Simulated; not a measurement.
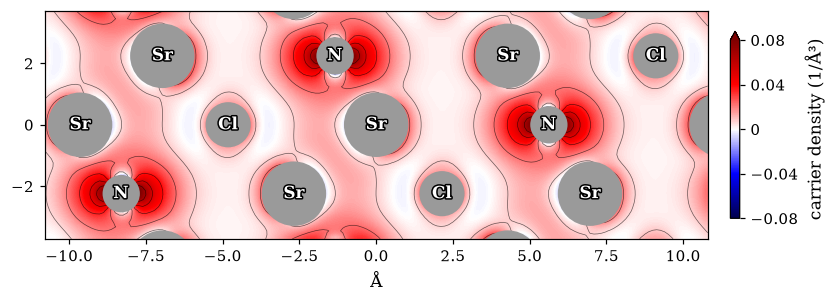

Sr2NCl. Where the hole sits when 0.25 electron is taken from the 4-atom cell of the calculation (uniform compensating background, atoms fixed); the change of density for each carrier, counted positive where the carrier is: a map on the (110) plane of the conventional cell, with grey discs over the atomic cores. Cores are masked to 1.0 Å (Sr), 0.6 Å (N) and 0.7 Å (Cl).

Space group R-3m.

All numbers below come from DFT PBE, scalar-relativistic, plane waves, PAW.

In a PAW calculation such maps are meaningful between the atoms, not at the nuclei.

```cif
data_structure
_symmetry_space_group_name_H-M 'P 1'
_symmetry_Int_Tables_number 1
_cell_length_a 3.8886
_cell_length_b 3.8886
_cell_length_c 20.8977
_cell_angle_alpha 90.000
_cell_angle_beta 90.000
_cell_angle_gamma 120.000
_cell_volume 273.66
loop_
_atom_site_label
_atom_site_type_symbol
_atom_site_fract_x
_atom_site_fract_y
_atom_site_fract_z
_atom_site_occupancy
Sr1 Sr 0.66667 0.33333 0.56413 1
Sr2 Sr 0.33333 0.66667 0.89747 1
Sr3 Sr 0.00000 0.00000 0.23080 1
Sr4 Sr 0.00000 0.00000 0.76920 1
Sr5 Sr 0.66667 0.33333 0.10253 1
Sr6 Sr 0.33333 0.66667 0.43587 1
N1 N 0.66667 0.33333 0.83333 1
N2 N 0.00000 0.00000 0.50000 1
N3 N 0.33333 0.66667 0.16667 1
Cl1 Cl 0.66667 0.33333 0.33333 1
Cl2 Cl 0.33333 0.66667 0.66667 1
Cl3 Cl 0.00000 0.00000 0.00000 1
```

Q: Where does the doped charge go?

A: Summed over atomic cells sized by the Bader volumes, the hole divides as N about 45 %, Sr about 40 % and Cl about 15 %; the most favoured element is N, which fills 25 % of the volume.
- Over the whole cell, outside the cores, it is densest 0.7 Å from a nitrogen nucleus.
- The counter-flow of charge adds up to under 0.1 e for each carrier.
- These are shares of the net change, screening included; the states that take the carrier can be more concentrated.
- This is very heavy doping, far beyond the dilute limit.

Run times: 41 s (hole) and 40 s (base cell), on 1 thread of Arm Neoverse V1, on a shared host.
